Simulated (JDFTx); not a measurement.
# A series of single points on BaO$_{2}$

System: BaO$_{2}$ (I4/mmm, 3 atoms in the cell).
Method: Kohn-Sham DFT of a periodic cell, PBEsol, PseudoDojo-SR-PBEsol-0.4.1-standard, no spin polarisation (JDFTx 1.7.0 (patched build)).

The 7 runs differ only in the geometry, by an even scaling of the cell at fixed fractional positions. The structure derives from an entry of the Crystallography Open Database.

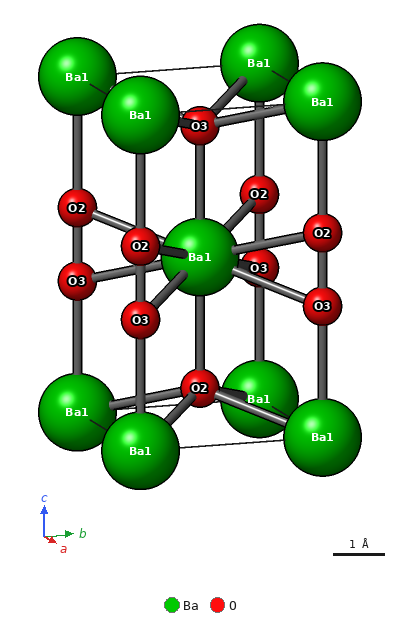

Figure 1. The structure of run 4 (ball-and-stick view of the cell 2 times as large as that of the calculation, set on its symmetry axes, seen slightly off an axis; atoms are numbered from 1 in the order of the input). An atom can appear more than once, as a periodic image.

## Input of run 4
```
lattice \
   -3.5919914177     3.5919914177     3.5919914177 \
    3.5919914177    -3.5919914177     3.5919914177 \
    6.4048487542     6.4048487542    -6.4048487542
coords-type Lattice
ion Ba     0.0000000000     0.0000000000     0.0000000000 1
ion O      0.6093000000     0.6093000000     0.0000000000 1
ion O      0.3907000000     0.3907000000     0.0000000000 1

ion-species pseudo/Ba.upf
ion-species pseudo/O.upf
elec-cutoff 42 336
elec-ex-corr gga-PBEsol
kpoint-folding 10 10 10
elec-smearing Fermi 0.0018374661
elec-n-bands 17
electronic-SCF nIterations 100 energyDiffThreshold 1e-09
electronic-minimize nIterations 30 energyDiffThreshold 1e-7
forces-output-coords Cartesian

dump-name run.$VAR
dump End Ecomponents EigStats BandEigs Kpoints Forces Stress
```

Command:
```bash
jdftx -c 1 -i BaO2.in -o BaO2.out
```

Lattice vectors (Å) and fractional positions of run 4:
```
  -1.900800    1.900800    3.389300
   1.900800   -1.900800    3.389300
   1.900800    1.900800   -3.389300
Ba  0.000000  0.000000  0.000000
O   0.609300  0.609300 -0.000000
O   0.390700  0.390700  0.000000
```

Run 5 differs from it as follows:
```diff
-   -3.5919914177     3.5919914177     3.5919914177 \
-    3.5919914177    -3.5919914177     3.5919914177 \
-    6.4048487542     6.4048487542    -6.4048487542
+   -3.6157801335     3.6157801335     3.6157801335 \
+    3.6157801335    -3.6157801335     3.6157801335 \
+    6.4472662072     6.4472662072    -6.4472662072
```

## Results, with one run withheld

```tsv
run	volume per atom (Å³)	free energy per atom, from the lowest run given (meV)	pressure (GPa)	gap on the mesh (eV)
1	15.348	12.40	5.25	1.92
2	15.674	4.00	2.96	1.97
3	16.001	0.03	0.91	2.01
4	16.328	0.00	−0.91	2.04
5	16.654	?	?	?
6	16.981	10.13	−4.00	2.11
7	17.307	19.58	−5.30	2.14
```

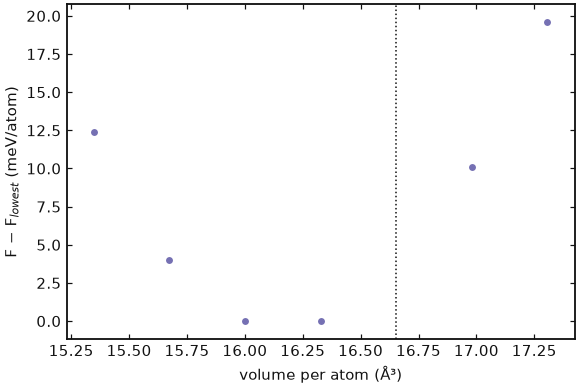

Figure 2. Free energy per atom of the runs given; the dotted line marks run 5.

Estimate the energy of run 5 from the others.

A cubic polynomial in V^(−2/3) (the Birch–Murnaghan form), fitted to the 6 runs given, misses them by at most 0.01 meV per atom. With x = V^(−2/3) − 0.15588 Å⁻², it reads F = −0.33779 − 447.14 x + 4.1835e+05 x² + 7.9817e+05 x³ (meV per atom). At run 5 it gives 3.48 meV per atom, and the run itself gives 3.49. The slope of the fit gives a pressure −dF/dV of −2.51 GPa there, and the run prints −2.54 GPa. The fit has its minimum at 16.165 Å³ per atom, where V d²F/dV² gives 90.4 GPa. Cell shape and fractional positions are held, so this is the stiffness under even scaling; the relaxed bulk modulus wasn't computed. The gap on the mesh goes, without turning, from 1.92 eV in run 1 to 2.14 eV in run 7; run 5 has 2.08 eV. These are gaps of this functional on this mesh, which can miss the band edges; they aren't the measured gap.

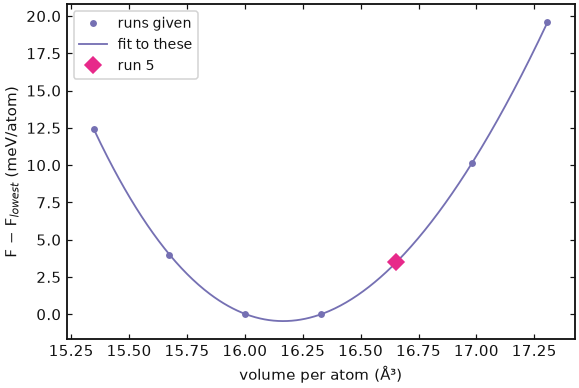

Figure 3. The fit and the withheld run.

## Some lines of the output (run 5)
```
[...]
unit cell volume = 337.163
     Etot =      -57.7446942060475763
        F =      -57.7446942060486208
	HOMO-LUMO gap: +0.076384
	Optical gap  : +0.076384 at state 101 ( [ +0.500000 +0.500000 +0.500000 ] spin 0 )
```

Run times: 7 timed runs behind this (PBEsol equation of state; inputs of 3 atoms) needed 3 to 5.1 min of wall time each (median 3.4 min), on one thread of Intel Xeon 6975P-C (Granite Rapids). The hosts were shared with other jobs.
